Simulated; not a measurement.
System: ZnCdSe$_{2}$, space group P-4m2, 4 atoms in the cell, relaxed with r2SCAN; a = 4.150 Å, c = 5.957 Å (tetragonal axes). Run without spin-orbit coupling: PBE, built-in PAW set, 6×6×4 k mesh, 420 eV cutoff, Fermi-Dirac smearing of 0.02 eV. Run with it: PBE, built-in PAW set, 6×6×4 k mesh, 420 eV cutoff, Fermi-Dirac smearing of 0.02 eV. Neither carries moments.

Without spin-orbit coupling the direct gap is 0.79 eV at Γ.

Question: What does spin-orbit coupling change near the gap?

Answer: Without it a twofold level lies 0.157 eV above a single one. The coupling mixes them into three pairs, the lower two 0.088 and 0.440 eV under the top one. The vertical gap goes from 0.79 to 0.67 eV at Γ. The smallest gap over all k points computed narrows from 0.79 eV (valence top at Γ, conduction bottom at Γ) to 0.67 eV.

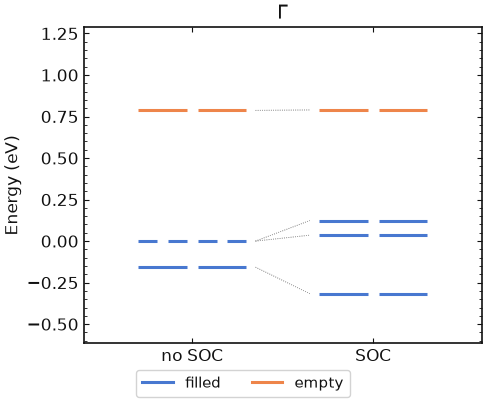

Levels at Γ, each bar one state with spin counted. Zero is the valence top without spin-orbit coupling, and the two sets are aligned on the mean of the six top valence states at Γ.

LDA, GGA and most meta-GGA functionals understate gaps. The cell comes from a database of computed structures, and whether it is the stable form of this composition wasn't checked.

Cost: of two timed runs behind this (inputs of 4 atoms), the shorter needed 7.1 s of wall time and the longer 20 s, on 2 to 4 threads of Intel Xeon 6975P-C (Granite Rapids) or Intel Xeon at 2.5 GHz (Skylake/Cascade Lake). Among them: PBE single point, 7.1 s on 4 threads. The hosts were shared, and the program was a development build.
